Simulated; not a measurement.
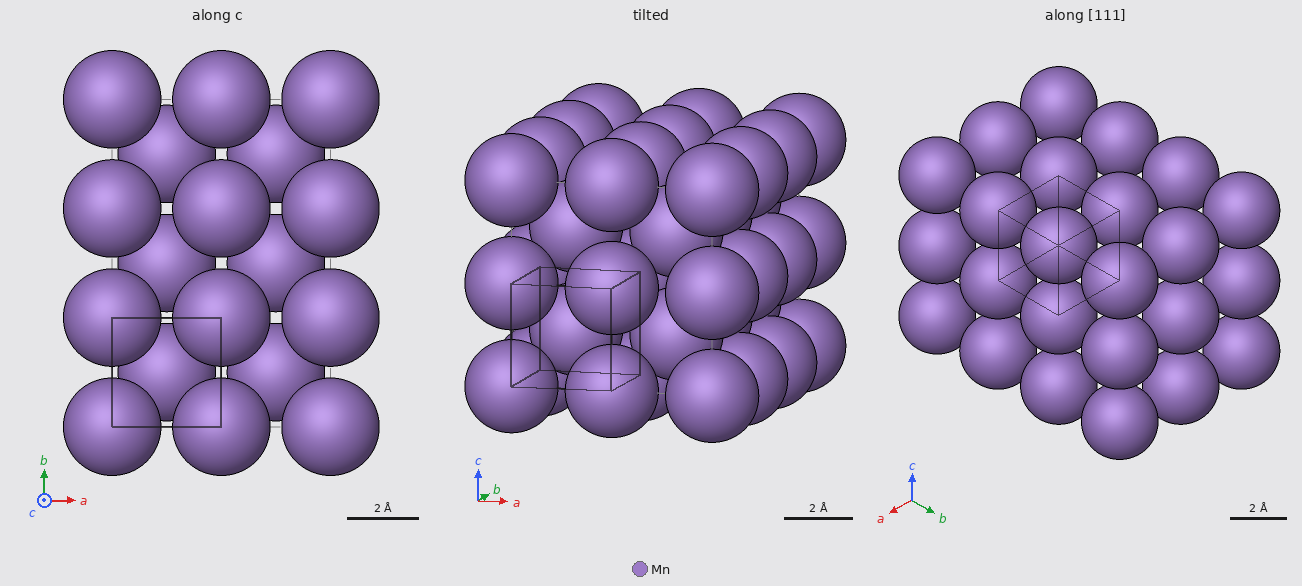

We look at a space-filling model of the crystal along the c axis, slightly off an axis and along [111]. A block of 2×3×2 cells is shown, with one conventional unit cell in solid outline. Cell: a = 3.081 Å, b = 3.081 Å, c = 3.081 Å, α = 90.00°, β = 90.00°, γ = 90.00°.

- The element is manganese.
- It is body-centred cubic, space group Im-3m (No. 229).
- It adopts the structure known as body-centred cubic (W type).
- The cell holds two atoms.
- Each Mn has eight Mn in a cubic arrangement at about 2.7 Å.

It goes back to a measured structure from the Crystallography Open Database. Earlier steps of the study may have refined or changed the cell and positions. An electronic-structure calculation with the program was run on it.

At this level of theory the cell isn't at rest (stretched, at -17 GPa), so its distances can differ from those at equilibrium, the more so the softer the solid.

The run behind this (2 atoms in its input) took 17 s of wall time on 2 threads of Intel Xeon Platinum 8375C (Ice Lake), with a peak memory of 0.62 GiB. The host was shared with other jobs. The program was a development build.
